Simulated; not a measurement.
**Single-point calculation, with input and output: C$_{10}$N (part 2 of 3)**

The same run, continued: C$_{10}$N (slab, 11 atoms in the cell); DFT, PBEsol, plane waves, PAW, spin-polarised; cutoff 420 eV, 12×12×1 k-mesh, Gaussian smearing of 0.05 eV, collinear spins. The structure derives from an entry of the Crystallography Open Database.

Geometry of the input (Å; fractional positions):
```
2.4988  0.0000  0.0000
-1.2494  2.1640  0.0000
0.0000  0.0000  27.8443
C  0.3333  0.6667  0.3053
C  0.6667  0.3333  0.3240
C  0.6667  0.3333  0.3800
C  0.3333  0.6667  0.3988
C  0.3333  0.6667  0.4547
C  0.6667  0.3333  0.4687
C  0.6667  0.3333  0.5877
C  0.3333  0.6667  0.5880
C  0.3333  0.6667  0.7012
C  0.6667  0.3333  0.7120
N  0.6667  0.3333  0.7636
```

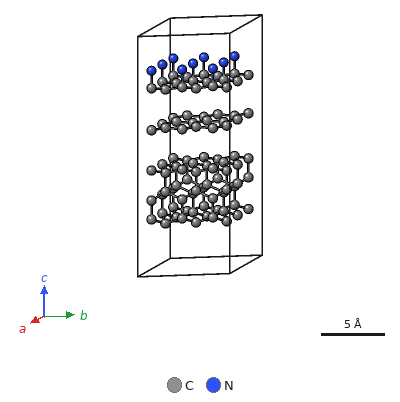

Figure 1. The input geometry (ball-and-stick view of the 3 × 3 repeat of the cell, with the vacuum cut short, seen slightly off an axis). An atom can appear more than once, as a periodic image.

### Output, continued
```
SCF iter   1: F=—  HF=-2837.631234 eV  |F-HF|=—  |Δ(HF+E_count)|=         —  Δρ=5.70e-2 (↑5.70e-2 ↓5.36e-2)  dr2=2.70e1  dr2_m=1.50e0  M=1.078 μB ∫|m|=1.524 μB  β_m=0.30  ethr=3.10e-3  p=-0.000 e·Å  D=-1.04e-7 V/Å  ΔV_dip=0.00 eV  dr2_dipole=1.44e1  V_vac-E_F(+/−)=8.05/8.05 eV  ⟨swp⟩=8.6  Hψ=7561  notcnv=0  defer=54
efield: sawtooth ramp at fractional position 0.0144 (placed from the atoms, in the widest stretch of the axis that holds none; the zero of the levels goes with the place), width 0.0400; the density the first Hamiltonian is built on has a dipole p = -0.000 e·Å; the dipole correction subtracts the counter field D = -1.04e-7 V/Å, which shifts the + side's vacuum level by +0.00 eV against the − side's; the planar-averaged density in the ramp window peaks in size at 1.9e-7 e/Å³
SCF iter   2: F=—  HF=-2836.772623 eV  |F-HF|=—  |Δ(HF+E_count)|=   8.59e-1  Δρ=4.24e-2 (↑3.80e-2 ↓4.24e-2)  dr2=6.37e0  dr2_m=8.04e-1  M=1.019 μB ∫|m|=1.483 μB  β_m=0.30  ethr=3.10e-3  p=-0.000 e·Å  D=-3.27e-7 V/Å  ΔV_dip=0.00 eV  dr2_dipole=1.95e-1  V_vac-E_F(+/−)=7.81/7.81 eV  ⟨swp⟩=2.7  Hψ=2526  notcnv=0  defer=253  κ⁻¹=1.0e0(r=1)
spin-set hold released at iteration 2 (site moments show no strong build): the magnetisation degrees of freedom join the quasi-Newton model from the next iteration; the mixer history was kept
SCF iter   3: F=—  HF=-2836.179101 eV  |F-HF|=—  |Δ(HF+E_count)|=   5.94e-1  Δρ=3.06e-2 (↑2.83e-2 ↓3.06e-2)  dr2=5.91e0  dr2_m=5.43e-1  M=0.935 μB ∫|m|=1.356 μB  β_m=0.63  ethr=3.10e-3  p=-0.000 e·Å  D=-2.77e-6 V/Å  ΔV_dip=0.00 eV  dr2_dipole=1.81e0  V_vac-E_F(+/−)=7.60/7.60 eV  ⟨swp⟩=3.0  Hψ=2386  notcnv=0  defer=252  κ⁻¹=1.1e-1(r=2)
SCF iter   4: F=—  HF=-2835.975761 eV  |F-HF|=—  |Δ(HF+E_count)|=   2.03e-1  Δρ=1.87e-2 (↑1.87e-2 ↓1.75e-2)  dr2=1.54e0  dr2_m=2.33e-1  M=0.609 μB ∫|m|=1.132 μB  β_m=1.20  ethr=3.10e-3  p=-0.000 e·Å  D=-6.54e-6 V/Å  ΔV_dip=0.00 eV  dr2_dipole=7.33e-3  V_vac-E_F(+/−)=7.47/7.47 eV  ⟨swp⟩=3.1  Hψ=2366  notcnv=0  defer=245  κ⁻¹=3.5e-2(r=3)
SCF iter   5: F=—  HF=-2835.812893 eV  |F-HF|=—  |Δ(HF+E_count)|=   1.63e-1  Δρ=9.50e-3 (↑9.50e-3 ↓5.20e-3)  dr2=6.36e-1  dr2_m=3.80e-2  M=0.291 μB ∫|m|=0.989 μB  β_m=1.20  ethr=3.10e-3  p=-0.000 e·Å  D=-1.56e-5 V/Å  ΔV_dip=0.00 eV  dr2_dipole=2.87e-1  V_vac-E_F(+/−)=7.22/7.22 eV  ⟨swp⟩=2.6  Hψ=2387  notcnv=0  defer=235  κ⁻¹=1.8e-3(r=4)
SCF iter   6: F=—  HF=-2835.943484 eV  |F-HF|=—  |Δ(HF+E_count)|=   1.31e-1  Δρ=8.80e-3 (↑8.80e-3 ↓8.08e-3)  dr2=2.21e-1  dr2_m=8.17e-2  M=0.099 μB ∫|m|=1.478 μB  β_m=1.20  ethr=1.41e-3  p=-0.000 e·Å  D=-2.80e-5 V/Å  ΔV_dip=0.00 eV  dr2_dipole=1.08e-1  V_vac-E_F(+/−)=7.26/7.26 eV  ⟨swp⟩=2.1  Hψ=1664  notcnv=0  defer=236  κ⁻¹=9.9e-4(r=4)
SCF iter   7: F=—  HF=-2835.980909 eV  |F-HF|=—  |Δ(HF+E_count)|=   3.74e-2  Δρ=1.16e-2 (↑1.16e-2 ↓1.10e-2)  dr2=3.31e-1  dr2_m=1.31e-1  M=-0.178 μB ∫|m|=2.094 μB  β_m=0.48  ethr=4.91e-4  p=-0.000 e·Å  D=-8.63e-5 V/Å  ΔV_dip=0.00 eV  dr2_dipole=7.81e-2  V_vac-E_F(+/−)=7.04/7.04 eV  ⟨swp⟩=4.8  Hψ=3190  notcnv=0  defer=250
Mixer restart at iter 7: flushing history
SCF iter   8: F=—  HF=-2836.150892 eV  |F-HF|=—  |Δ(HF+E_count)|=   1.70e-1  Δρ=7.02e-3 (↑7.02e-3 ↓5.94e-3)  dr2=9.55e-2  dr2_m=4.46e-2  M=-0.139 μB ∫|m|=2.009 μB  β_m=0.55  ethr=4.91e-4  p=-0.000 e·Å  D=-1.17e-4 V/Å  ΔV_dip=0.00 eV  dr2_dipole=3.14e-2  V_vac-E_F(+/−)=7.00/7.00 eV  ⟨swp⟩=2.3  Hψ=2083  notcnv=0  defer=265  κ⁻¹=1.0e0(r=1)
SCF iter   9: F=—  HF=-2836.249764 eV  |F-HF|=—  |Δ(HF+E_count)|=   9.89e-2  Δρ=3.35e-3 (↑3.35e-3 ↓2.78e-3)  dr2=5.70e-2  dr2_m=8.22e-3  M=-0.116 μB ∫|m|=1.925 μB  β_m=0.40  ethr=2.12e-4  p=-0.000 e·Å  D=-1.73e-4 V/Å  ΔV_dip=0.00 eV  dr2_dipole=2.79e-2  V_vac-E_F(+/−)=6.99/6.99 eV  ⟨swp⟩=2.8  Hψ=2184  notcnv=0  defer=271  κ⁻¹=6.9e-2(r=2)
SCF iter  10: F=—  HF=-2836.275535 eV  |F-HF|=—  |Δ(HF+E_count)|=   2.58e-2  Δρ=1.27e-3 (↑1.27e-3 ↓1.13e-3)  dr2=3.77e-2  dr2_m=1.07e-3  M=-0.092 μB ∫|m|=1.853 μB  β_m=1.06  ethr=1.27e-4  p=-0.000 e·Å  D=-2.92e-4 V/Å  ΔV_dip=0.01 eV  dr2_dipole=3.38e-2  V_vac-E_F(+/−)=7.03/7.02 eV  ⟨swp⟩=2.7  Hψ=2114  notcnv=0  defer=268  κ⁻¹=1.6e-3(r=3)
SCF iter  11: F=—  HF=-2836.276474 eV  |F-HF|=—  |Δ(HF+E_count)|=   9.39e-4  Δρ=6.52e-4 (↑6.10e-4 ↓6.52e-4)  dr2=3.27e-2  dr2_m=4.84e-5  M=-0.090 μB ∫|m|=1.847 μB  β_m=0.77  ethr=8.37e-5  p=-0.000 e·Å  D=-3.88e-4 V/Å  ΔV_dip=0.01 eV  dr2_dipole=2.95e-2  V_vac-E_F(+/−)=7.02/7.01 eV  ⟨swp⟩=1.3  Hψ=1406  notcnv=0  defer=258  κ⁻¹=1.3e-3(r=4)
SCF iter  12: F=—  HF=-2836.274258 eV  |F-HF|=—  |Δ(HF+E_count)|=   2.22e-3  Δρ=7.83e-4 (↑7.83e-4 ↓7.09e-4)  dr2=2.67e-2  dr2_m=3.00e-4  M=-0.081 μB ∫|m|=1.827 μB  β_m=0.86  ethr=7.28e-5  p=-0.001 e·Å  D=-7.28e-4 V/Å  ΔV_dip=0.02 eV  dr2_dipole=3.10e-2  V_vac-E_F(+/−)=7.02/6.99 eV  ⟨swp⟩=1.9  Hψ=1227  notcnv=0  defer=258  κ⁻¹=9.8e-4(r=5)
SCF iter  13: F=—  HF=-2836.273792 eV  |F-HF|=—  |Δ(HF+E_count)|=   4.66e-4  Δρ=6.22e-4 (↑5.16e-4 ↓6.22e-4)  dr2=1.92e-2  dr2_m=2.47e-4  M=-0.081 μB ∫|m|=1.841 μB  β_m=0.30  ethr=5.93e-5  p=-0.001 e·Å  D=-1.62e-3 V/Å  ΔV_dip=0.05 eV  dr2_dipole=1.71e-2  V_vac-E_F(+/−)=6.99/6.95 eV  ⟨swp⟩=2.2  Hψ=1342  notcnv=0  defer=254  κ⁻¹=2.1e-4(r=6)
SCF iter  14: F=—  HF=-2836.271792 eV  |F-HF|=—  |Δ(HF+E_count)|=   2.00e-3  Δρ=9.27e-4 (↑8.80e-4 ↓9.27e-4)  dr2=1.57e-2  dr2_m=6.38e-4  M=-0.067 μB ∫|m|=1.841 μB  β_m=0.30  ethr=4.26e-5  p=-0.003 e·Å  D=-3.02e-3 V/Å  ΔV_dip=0.08 eV  dr2_dipole=1.65e-2  V_vac-E_F(+/−)=6.99/6.91 eV  ⟨swp⟩=2.5  Hψ=1575  notcnv=0  defer=251  κ⁻¹=8.6e-5(r=7)
SCF iter  15: F=—  HF=-2836.267293 eV  |F-HF|=—  |Δ(HF+E_count)|=   4.50e-3  Δρ=1.32e-3 (↑1.32e-3 ↓1.26e-3)  dr2=1.17e-2  dr2_m=1.85e-3  M=-0.046 μB ∫|m|=1.887 μB  β_m=0.30  ethr=3.49e-5  p=-0.005 e·Å  D=-5.52e-3 V/Å  ΔV_dip=0.15 eV  dr2_dipole=9.09e-3  V_vac-E_F(+/−)=6.98/6.82 eV  ⟨swp⟩=2.4  Hψ=1276  notcnv=0  defer=251  κ⁻¹=6.4e-5(r=8)
SCF iter  16: F=—  HF=-2836.265473 eV  |F-HF|=—  |Δ(HF+E_count)|=   1.82e-3  Δρ=1.04e-3 (↑1.04e-3 ↓9.60e-4)  dr2=8.67e-3  dr2_m=1.13e-3  M=0.005 μB ∫|m|=1.936 μB  β_m=0.30  ethr=2.59e-5  p=-0.011 e·Å  D=-1.32e-2 V/Å  ΔV_dip=0.37 eV  dr2_dipole=2.71e-3  V_vac-E_F(+/−)=6.98/6.61 eV  ⟨swp⟩=2.8  Hψ=2284  notcnv=0  defer=252  κ⁻¹=4.9e-4(r=8)
SCF iter  17: F=—  HF=-2836.267695 eV  |F-HF|=—  |Δ(HF+E_count)|=   2.22e-3  Δρ=8.25e-4 (↑5.88e-4 ↓8.25e-4)  dr2=5.22e-3  dr2_m=5.17e-4  M=0.020 μB ∫|m|=1.889 μB  β_m=0.63  ethr=1.93e-5  p=-0.014 e·Å  D=-1.71e-2 V/Å  ΔV_dip=0.48 eV  dr2_dipole=2.17e-3  V_vac-E_F(+/−)=7.01/6.53 eV  ⟨swp⟩=2.4  Hψ=1795  notcnv=0  defer=251  κ⁻¹=7.8e-4(r=8)
SCF iter  18: F=—  HF=-2836.267996 eV  |F-HF|=—  |Δ(HF+E_count)|=   3.01e-4  Δρ=5.04e-4 (↑5.04e-4 ↓4.11e-4)  dr2=4.75e-3  dr2_m=1.50e-4  M=0.053 μB ∫|m|=1.850 μB  β_m=1.20  ethr=1.16e-5  p=-0.021 e·Å  D=-2.55e-2 V/Å  ΔV_dip=0.71 eV  dr2_dipole=3.84e-4  V_vac-E_F(+/−)=7.07/6.36 eV  ⟨swp⟩=2.6  Hψ=2071  notcnv=0  defer=251  κ⁻¹=1.0e-3(r=8)
SCF iter  19: F=—  HF=-2836.268365 eV  |F-HF|=—  |Δ(HF+E_count)|=   3.69e-4  Δρ=2.53e-4 (↑2.53e-4 ↓2.26e-4)  dr2=4.51e-3  dr2_m=2.39e-5  M=0.058 μB ∫|m|=1.839 μB  β_m=1.20  ethr=1.06e-5  p=-0.025 e·Å  D=-3.00e-2 V/Å  ΔV_dip=0.83 eV  dr2_dipole=6.22e-5  V_vac-E_F(+/−)=7.11/6.27 eV  ⟨swp⟩=1.2  Hψ=1251  notcnv=0  defer=251  κ⁻¹=2.9e-3(r=8)
SCF iter  20: F=—  HF=-2836.268689 eV  |F-HF|=—  |Δ(HF+E_count)|=   3.24e-4  Δρ=1.96e-4 (↑1.96e-4 ↓1.69e-4)  dr2=5.17e-3  dr2_m=4.59e-6  M=0.059 μB ∫|m|=1.826 μB  β_m=1.20  ethr=1.00e-5  p=-0.028 e·Å  D=-3.40e-2 V/Å  ΔV_dip=0.95 eV  dr2_dipole=2.66e-5  V_vac-E_F(+/−)=7.14/6.19 eV  ⟨swp⟩=1.2  Hψ=1105  notcnv=0  defer=251  κ⁻¹=2.1e-3(r=8)
SCF iter  21: F=—  HF=-2836.269184 eV  |F-HF|=—  |Δ(HF+E_count)|=   4.96e-4  Δρ=2.00e-4 (↑2.00e-4 ↓1.83e-4)  dr2=5.14e-3  dr2_m=4.68e-6  M=0.058 μB ∫|m|=1.820 μB  β_m=1.20  ethr=1.00e-5  p=-0.029 e·Å  D=-3.48e-2 V/Å  ΔV_dip=0.97 eV  dr2_dipole=4.21e-5  V_vac-E_F(+/−)=7.15/6.18 eV  ⟨swp⟩=1.4  Hψ=1205  notcnv=0  defer=253  κ⁻¹=6.8e-4(r=8)
SCF iter  22: F=—  HF=-2836.269577 eV  |F-HF|=—  |Δ(HF+E_count)|=   3.93e-4  Δρ=1.82e-4 (↑1.82e-4 ↓1.66e-4)  dr2=4.63e-3  dr2_m=6.98e-6  M=0.055 μB ∫|m|=1.817 μB  β_m=1.20  ethr=1.00e-5  p=-0.029 e·Å  D=-3.44e-2 V/Å  ΔV_dip=0.96 eV  dr2_dipole=8.02e-7  V_vac-E_F(+/−)=7.15/6.20 eV  ⟨swp⟩=1.6  Hψ=1123  notcnv=0  defer=253  κ⁻¹=3.2e-4(r=8)
SCF iter  23: F=—  HF=-2836.269719 eV  |F-HF|=—  |Δ(HF+E_count)|=   1.41e-4  Δρ=2.30e-4 (↑2.30e-4 ↓2.03e-4)  dr2=4.64e-3  dr2_m=6.63e-6  M=0.054 μB ∫|m|=1.816 μB  β_m=1.20  ethr=1.00e-5  p=-0.028 e·Å  D=-3.37e-2 V/Å  ΔV_dip=0.94 eV  dr2_dipole=6.22e-6  V_vac-E_F(+/−)=7.15/6.21 eV  ⟨swp⟩=1.4  Hψ=1110  notcnv=0  defer=253  κ⁻¹=4.5e-4(r=8)
SCF iter  24: F=—  HF=-2836.269690 eV  |F-HF|=—  |Δ(HF+E_count)|=   2.84e-5  Δρ=1.47e-4 (↑1.46e-4 ↓1.47e-4)  dr2=4.53e-3  dr2_m=3.48e-6  M=0.049 μB ∫|m|=1.814 μB  β_m=1.20  ethr=1.00e-5  p=-0.028 e·Å  D=-3.33e-2 V/Å  ΔV_dip=0.93 eV  dr2_dipole=6.95e-6  V_vac-E_F(+/−)=7.15/6.22 eV  ⟨swp⟩=1.4  Hψ=1128  notcnv=0  defer=253  κ⁻¹=4.1e-4(r=8)
SCF iter  25: F=—  HF=-2836.269688 eV  |F-HF|=—  |Δ(HF+E_count)|=   2.49e-6  Δρ=1.64e-4 (↑1.64e-4 ↓1.55e-4)  dr2=4.57e-3  dr2_m=5.67e-6  M=0.048 μB ∫|m|=1.814 μB  β_m=1.20  ethr=1.00e-5  p=-0.028 e·Å  D=-3.35e-2 V/Å  ΔV_dip=0.93 eV  dr2_dipole=5.58e-6  V_vac-E_F(+/−)=7.15/6.22 eV  ⟨swp⟩=1.2  Hψ=1088  notcnv=0  defer=253  κ⁻¹=2.6e-4(r=8)
SCF iter  26: F=—  HF=-2836.269929 eV  |F-HF|=—  |Δ(HF+E_count)|=   2.41e-4  Δρ=1.89e-4 (↑1.89e-4 ↓1.86e-4)  dr2=4.26e-3  dr2_m=2.16e-5  M=0.063 μB ∫|m|=1.822 μB  β_m=1.20  ethr=1.00e-5  p=-0.028 e·Å  D=-3.33e-2 V/Å  ΔV_dip=0.93 eV  dr2_dipole=1.92e-5  V_vac-E_F(+/−)=7.15/6.22 eV  ⟨swp⟩=1.8  Hψ=1207  notcnv=0  defer=253  κ⁻¹=3.7e-4(r=8)
SCF iter  27: F=—  HF=-2836.269978 eV  |F-HF|=—  |Δ(HF+E_count)|=   4.93e-5  Δρ=1.89e-4 (↑1.84e-4 ↓1.89e-4)  dr2=4.27e-3  dr2_m=2.11e-5  M=0.064 μB ∫|m|=1.823 μB  β_m=1.20  ethr=9.48e-6  p=-0.028 e·Å  D=-3.32e-2 V/Å  ΔV_dip=0.92 eV  dr2_dipole=1.95e-5  V_vac-E_F(+/−)=7.15/6.23 eV  ⟨swp⟩=1.3  Hψ=1179  notcnv=0  defer=253  κ⁻¹=1.3e-3(r=8)
SCF iter  28: F=—  HF=-2836.269963 eV  |F-HF|=—  |Δ(HF+E_count)|=   1.55e-5  Δρ=1.83e-4 (↑1.78e-4 ↓1.83e-4)  dr2=4.28e-3  dr2_m=1.85e-5  M=0.063 μB ∫|m|=1.822 μB  β_m=1.20  ethr=9.48e-6  p=-0.028 e·Å  D=-3.32e-2 V/Å  ΔV_dip=0.93 eV  dr2_dipole=1.81e-5  V_vac-E_F(+/−)=7.15/6.23 eV  ⟨swp⟩=1.2  Hψ=1115  notcnv=0  defer=253  κ⁻¹=5.5e-4(r=8)
SCF iter  29: F=—  HF=-2836.269983 eV  |F-HF|=—  |Δ(HF+E_count)|=   2.05e-5  Δρ=2.10e-4 (↑1.94e-4 ↓2.10e-4)  dr2=4.22e-3  dr2_m=2.77e-5  M=0.065 μB ∫|m|=1.824 μB  β_m=1.20  ethr=9.48e-6  p=-0.029 e·Å  D=-3.43e-2 V/Å  ΔV_dip=0.96 eV  dr2_dipole=7.13e-6  V_vac-E_F(+/−)=7.16/6.20 eV  ⟨swp⟩=1.3  Hψ=1103  notcnv=0  defer=253  κ⁻¹=7.6e-4(r=8)
SCF iter  30: F=—  HF=-2836.270056 eV  |F-HF|=—  |Δ(HF+E_count)|=   7.23e-5  Δρ=1.85e-4 (↑1.79e-4 ↓1.85e-4)  dr2=4.28e-3  dr2_m=1.60e-5  M=0.064 μB ∫|m|=1.822 μB  β_m=1.20  ethr=9.38e-6  p=-0.029 e·Å  D=-3.51e-2 V/Å  ΔV_dip=0.98 eV  dr2_dipole=2.88e-6  V_vac-E_F(+/−)=7.17/6.19 eV  ⟨swp⟩=1.4  Hψ=1222  notcnv=0  defer=253  κ⁻¹=1.1e-3(r=8)
SCF iter  31: F=—  HF=-2836.269902 eV  |F-HF|=—  |Δ(HF+E_count)|=   1.53e-4  Δρ=1.74e-4 (↑1.73e-4 ↓1.74e-4)  dr2=4.27e-3  dr2_m=5.63e-6  M=0.065 μB ∫|m|=1.825 μB  β_m=1.20  ethr=9.38e-6  p=-0.029 e·Å  D=-3.43e-2 V/Å  ΔV_dip=0.96 eV  dr2_dipole=4.22e-6  V_vac-E_F(+/−)=7.16/6.20 eV  ⟨swp⟩=1.7  Hψ=1140  notcnv=0  defer=253  κ⁻¹=1.2e-3(r=8)
SCF iter  32: F=—  HF=-2836.269726 eV  |F-HF|=—  |Δ(HF+E_count)|=   1.77e-4  Δρ=1.81e-4 (↑1.69e-4 ↓1.81e-4)  dr2=4.28e-3  dr2_m=8.10e-6  M=0.066 μB ∫|m|=1.826 μB  β_m=1.20  ethr=9.38e-6  p=-0.029 e·Å  D=-3.45e-2 V/Å  ΔV_dip=0.96 eV  dr2_dipole=3.69e-7  V_vac-E_F(+/−)=7.16/6.20 eV  ⟨swp⟩=1.5  Hψ=1145  notcnv=0  defer=253  κ⁻¹=1.1e-3(r=8)
SCF iter  33: F=—  HF=-2836.269746 eV  |F-HF|=—  |Δ(HF+E_count)|=   2.05e-5  Δρ=1.88e-4 (↑1.75e-4 ↓1.88e-4)  dr2=4.29e-3  dr2_m=9.47e-6  M=0.067 μB ∫|m|=1.828 μB  β_m=1.20  ethr=9.38e-6  p=-0.029 e·Å  D=-3.46e-2 V/Å  ΔV_dip=0.96 eV  dr2_dipole=6.61e-7  V_vac-E_F(+/−)=7.16/6.19 eV  ⟨swp⟩=1.2  Hψ=1094  notcnv=0  defer=253  κ⁻¹=1.1e-3(r=8)
SCF iter  34: F=—  HF=-2836.269765 eV  |F-HF|=—  |Δ(HF+E_count)|=   1.86e-5  Δρ=2.10e-4 (↑1.83e-4 ↓2.10e-4)  dr2=4.17e-3  dr2_m=1.74e-5  M=0.068 μB ∫|m|=1.829 μB  β_m=1.20  ethr=9.38e-6  p=-0.029 e·Å  D=-3.51e-2 V/Å  ΔV_dip=0.98 eV  dr2_dipole=5.30e-7  V_vac-E_F(+/−)=7.17/6.19 eV  ⟨swp⟩=1.3  Hψ=1087  notcnv=0  defer=253  κ⁻¹=2.4e-3(r=8)
SCF iter  35: F=—  HF=-2836.269266 eV  |F-HF|=—  |Δ(HF+E_count)|=   4.98e-4  Δρ=2.45e-4 (↑2.45e-4 ↓2.30e-4)  dr2=4.08e-3  dr2_m=3.45e-5  M=0.070 μB ∫|m|=1.843 μB  β_m=1.20  ethr=9.26e-6  p=-0.031 e·Å  D=-3.71e-2 V/Å  ΔV_dip=1.03 eV  dr2_dipole=2.79e-6  V_vac-E_F(+/−)=7.18/6.15 eV  ⟨swp⟩=1.6  Hψ=1156  notcnv=0  defer=253  κ⁻¹=6.1e-3(r=8)
SCF iter  36: F=—  HF=-2836.269220 eV  |F-HF|=—  |Δ(HF+E_count)|=   4.66e-5  Δρ=2.60e-4 (↑2.60e-4 ↓2.33e-4)  dr2=4.05e-3  dr2_m=4.04e-5  M=0.071 μB ∫|m|=1.846 μB  ethr=2.22e-6  p=-0.031 e·Å  D=-3.77e-2 V/Å  ΔV_dip=1.05 eV  dr2_dipole=4.80e-6  V_vac-E_F(+/−)=7.19/6.14 eV  ⟨swp⟩=16.2  Hψ=10814  notcnv=0
Mixer restart at iter 36: flushing history
iteration 36: the SCF's residuals had fallen too slowly under its mixing. It goes on by minimising its free energy, and can end on another state than longer mixing would; under `scf.algorithm: density_mixing` no SCF does so, but by `scf.convergence.dm_fallback`
SCF iter  37: F=—  HF=-2836.269636 eV  |F-HF|=—  |Δ(HF+E_count)|=   4.16e-4  Δρ=3.00e-4 (↑3.00e-4 ↓1.10e-4)  dr2=6.79e-4  dr2_m=2.66e-5  M=0.061 μB ∫|m|=1.830 μB  ethr=2.22e-6  p=-0.048 e·Å  D=-5.82e-2 V/Å  ΔV_dip=1.62 eV  dr2_dipole=1.18e-6  V_vac-E_F(+/−)=6.92/5.29 eV  ⟨swp⟩=13.5  Hψ=13045  notcnv=0
```

Cost: the run behind this (11 atoms in its input) took 68 s on 2 threads of Arm Neoverse V2, with a peak memory of 0.66 GiB. Launch command: `dft run input.yaml --threads 2 --pin off --max-ram 5120MiB --backend cpu --events-out ev --progress --plain --runs-dir out`. The host was shared with other jobs. The program was a development build.
